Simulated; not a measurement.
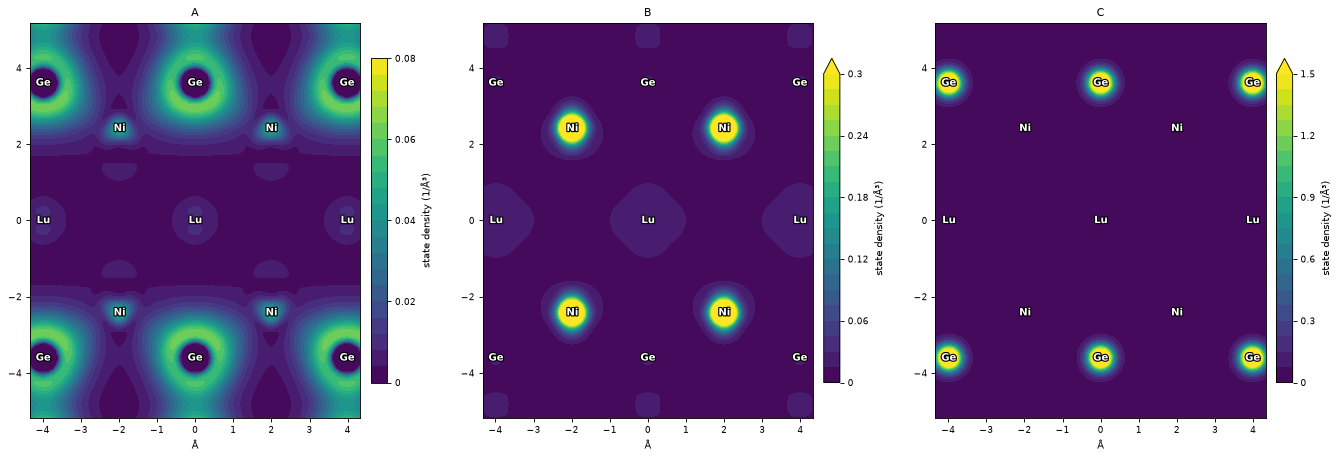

LuNi$_{2}$Ge$_{2}$: densities of the states in three energy windows, on the (010) plane of the conventional cell.

Space group I4/mmm; the calculation finds a residual pressure of about 4 GPa at this fixed cell; computed without spin polarisation. The cell comes from a database of computed structures, not from a measurement.

These are results of DFT PBE, scalar-relativistic, plane waves, PAW, not measurements.

In a PAW calculation such maps are meaningful between the atoms, not at the nuclei.

Q: The windows, about the Fermi level, are −24.44 to −24.14 eV, −12.0 to −7.5 eV and 0.0 to +1.2 eV. Which panel shows which?

A: Panel A: −12.0 to −7.5 eV, a separate group of bands, mainly Ge 4s (60 %), Ni 4s (10 %) and Ge 4p (10 %).
Panel B: 0.0 to +1.2 eV, the empty states just over the Fermi level, mainly Ni 3d (35 %), Lu 5d (30 %) and Ge 4p (25 %).
Panel C: −24.44 to −24.14 eV, a separate group of bands (semicore or deep states), mainly Ge 3d (over 95 %).
The characters are Löwdin shares on a minimal set of atomic orbitals. At the bottom of an sp band the diffuse p orbitals of such a set take a share of s-like charge between the atoms, so the p share there is overstated.

Timing: of two timed runs behind this (inputs of 5 atoms), the shorter took 11 s of wall time and the longer 33 s, on 2 threads of Intel Xeon Platinum 8375C (Ice Lake). Launch command: `dft run input.yaml --threads 2 --pin off --max-ram 4096MiB --backend cpu --events-out ev --progress --plain --runs-dir out`. The hosts were shared with other jobs. The program was a development build.
